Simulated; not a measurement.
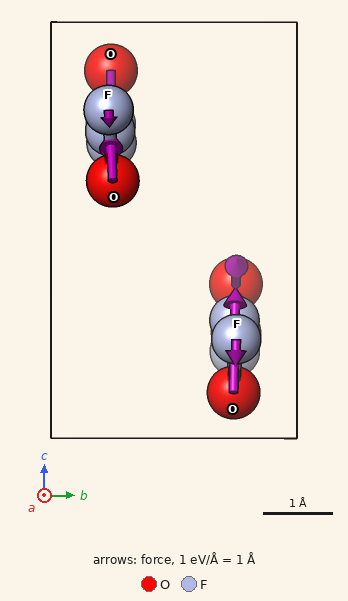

Starting geometry of crystalline OF2 (built on the database structure type) with the computed forces as purple arrows. Style: ball-and-stick. Shown: the cell of the calculation, along the a axis.

Case: shaken.

Method: DFT, PBEsol, plane waves, PAW.

Input file:
```yaml
crystal:
  lattice:
    - [10.8187477489, 0.1804844472, -0.0788822348]
    - [0.059414386, 3.5658640488, -0.0035596559]
    - [-0.0440969713, -0.0060448531, 6.0299991998]
  atoms:
    - { symbol: O, position: [0.3658737134, 0.2438013137, 0.883735013] }
    - { symbol: O, position: [0.8664736869, 0.251016574, 0.6189670101] }
    - { symbol: O, position: [0.6335526762, 0.742292634, 0.1102083098] }
    - { symbol: O, position: [0.1331844123, 0.7519218219, 0.3710961043] }
    - { symbol: F, position: [0.9568989338, 0.234181548, 0.7888960297] }
    - { symbol: F, position: [0.4543305563, 0.2458859622, 0.7097572799] }
    - { symbol: F, position: [0.042497491, 0.7472381531, 0.2091726712] }
    - { symbol: F, position: [0.5403917371, 0.7458612341, 0.2837650134] }
    - { symbol: F, position: [0.2530230776, 0.2427477435, 0.7549062156] }
    - { symbol: F, position: [0.7533957607, 0.2404517425, 0.738731324] }
    - { symbol: F, position: [0.7422515072, 0.7531243772, 0.2384605972] }
    - { symbol: F, position: [0.2483208118, 0.7522416704, 0.2547550707] }
kpoints:
  mp_grid: { grid: [2, 6, 4] }
hamiltonian:
  xc: pbesol
scf:
  occupations: { method: fermi_dirac, width: 0.05 }
relax:
  f_tol: 0.01
  cell: {}
  max_steps: 120
output:
  write_density: true
  write_potential: true
  elf: true
  volumetric_format: npy
```

Question: Is this structure relaxed? If not, where do the atoms go?

Answer: It isn't relaxed: the largest force vector, on O1, is 1.73 eV/Å. The final displacements have little in common with the starting forces (cosine between the two patterns 0.19). The energy falls by 12.7 meV per atom in 25 accepted moves (30 points after the start). The largest force component goes from 1.7 to 0.01 eV/Å. Pressure: −1.33 GPa at the start and 0.01 GPa at the end. The line search rejected the trial steps at points 7, 12 of the run, counted from 0. The SCF was repeated 3 times at an unchanged geometry on a basis and grid sized afresh for the cell, which shifted the energy by 0.2 meV per atom at most. F12 moves most relative to the cell: 0.42 Å along [−1 −3 −2]. Largest moves by element: F 0.42 Å, O 0.22 Å. The drawn cell changes as follows: a 10.821 → 11.068 Å (+2.3 %), b 3.566 → 3.518 Å (−1.4 %), c 6.030 → 6.036 Å (+0.1 %), β 90.8° → 90.7°, γ 88.1° → 88.3°; the volume changes by +1.0 %. Near-neighbour distances that change, for instance: O3–F8 1.463 → 1.405 Å, O1–F9 1.438 → 1.406 Å, O4–F7 1.375 → 1.404 Å, O1–F6 1.431 → 1.405 Å. Among the angles between lasting bonds that change: F6–O1–F9 100.1° → 104.3°, F8–O3–F11 100.8° → 104.3°. The space group stays P1 (No. 1). Cost: 55 s on 1 × NVIDIA H100 80GB HBM3 with 2 threads of AMD EPYC 7R13 Processor (Zen 3), with other jobs on the host, peak memory 1.1 GiB.
